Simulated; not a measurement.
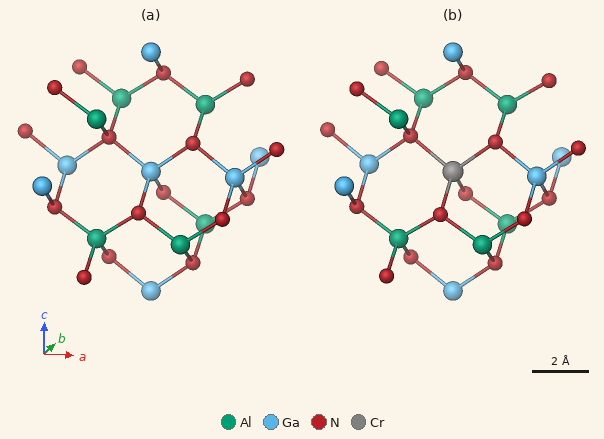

Left: perfect AlGaN2. Right: the same region with one point defect, after relaxing the atoms in a supercell of 16 sites. A ball-and-stick model of the atoms within 5.1 Å of one point, in a slice 4.2 Å thick across the line of sight, seen slightly off an axis.

Level of theory: DFT PBE, scalar-relativistic, plane waves, PAW. Set-up: plane-wave cutoff 420 eV; k-point mesh 5 × 5 × 5; occupations gaussian; smearing width 0.01 eV; collinear spin. The cell is small and the k-mesh coarse, so the numbers are rough. A uniform background neutralises the charged cell. The axes drawn are those of the host's conventional cell.

Question: What kind of defect was made?

Answer: A gallium atom is replaced by chromium.

The charge state of the cell is −1.

Question: How does the lattice respond?

Answer: In the host the Ga atom has 4 N at 1.97 Å; the Cr atom ends with 4 N at 2.01 Å. Of the host's atoms, a nitrogen atom moves furthest from its site, by 0.05 Å.

Wall-clock times with 16 atoms in the input, where recorded: PBE single point, 4.4 s; PBE relaxation, 41 s. They ran on 4 threads of Intel Xeon 6975P-C (Granite Rapids). This isn't a like-for-like benchmark. The machines were shared, and the program was a development build.
